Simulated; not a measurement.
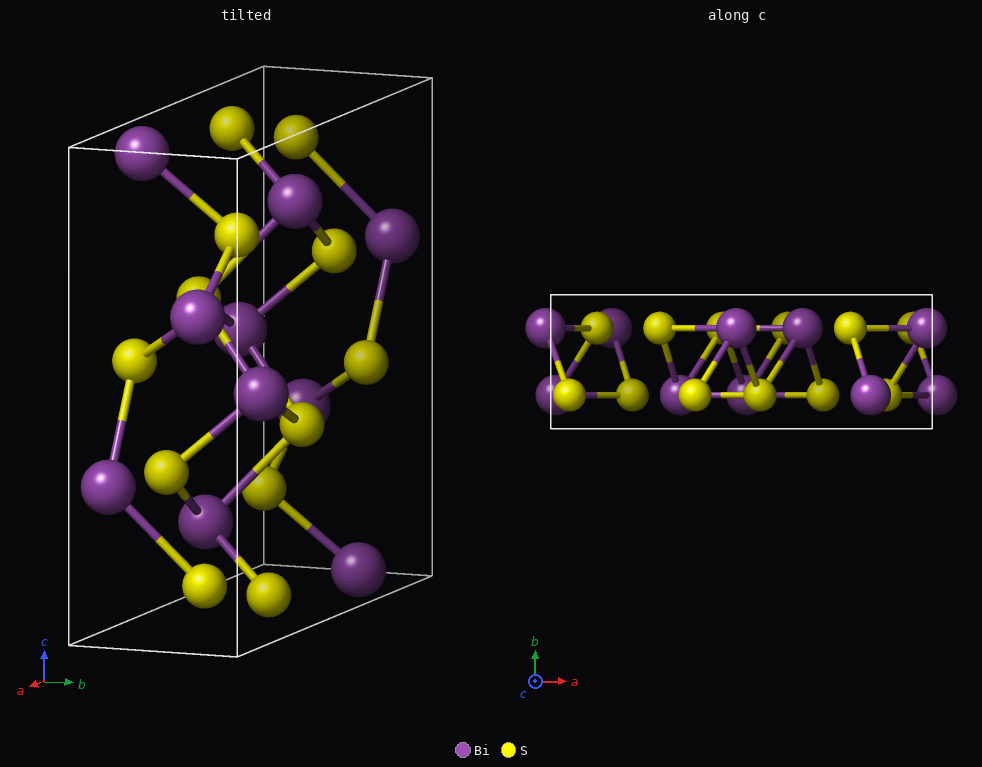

A ball-and-stick picture of a crystal structure, seen slightly off an axis and along the c axis. The lines enclose the conventional unit cell; boundary atoms appear with their images.

Bi$_{2}$S$_{3}$, space group Pnma (No. 62), a = 11.355 Å, b = 3.986 Å, c = 11.078 Å, α = 90.00°, β = 90.00°, γ = 90.00°. Origin of the cell: a structure listed in the Materials Project. Earlier steps of the study may have refined or changed the cell and positions. It was run through an electronic-structure code as a DFT input.

This one geometry was computed with an electronic-structure code (DFT, plane waves, PAW) at five levels of theory: PBE0, HSE06, r2SCAN, PBE with spin-orbit coupling and PBE.

Question: Which level gives the highest pressure at this volume, and what does that say about its equilibrium volume?

Answer: Highest: PBE with spin-orbit coupling (2.6 GPa) and PBE (2.2 GPa), which points to the largest equilibrium volume. Lowest, with the smallest volume: PBE0 (-0.1 GPa) and HSE06 (-0.1 GPa). Levels within 0.5 GPa of each other can't be told apart.

Question: How does the band gap change with the level of theory?

Answer: PBE with spin-orbit coupling: a gap of 0.94 eV, indirect; PBE: a gap of 1.37 eV, indirect; r2SCAN: a gap of 1.64 eV, indirect; HSE06: a gap of 1.98 eV, indirect; PBE0: a gap of 2.59 eV, indirect.

Question: Collect the results in a table.

Answer:
| level | cutoff (eV) | k-mesh of the run's cell | gap (eV) | pressure (GPa) |
| --- | --- | --- | --- | --- |
| PBE0 | 420 | 2×4×2 | 2.59 | -0.1 |
| HSE06 | 420 | 2×4×2 | 1.98 | -0.1 |
| r2SCAN | 500 | 2×6×2 | 1.64 | 1.0 |
| PBE with spin-orbit coupling | 420 | 2×6×2 | 0.94 | 2.6 |
| PBE | 420 | 2×6×2 | 1.37 | 2.2 |

Gaps are taken on the k-mesh, the band path or extra points of each run.

Timing: 5 timed runs behind this (inputs of 20 atoms) needed 4 s to 2.4 min of wall time each (median 18 s), on one NVIDIA H100 GPU, with 4 threads of AMD EPYC 7R13 (Zen 3). Among them: r2SCAN single point, 4 s; PBE band structure, 4.2 s; PBE0 single point, 2.1 min; HSE06 single point, 2.4 min. The times give a sense of scale, and aren't a controlled comparison. The hosts were shared, so the times are rough. The program was a development build.
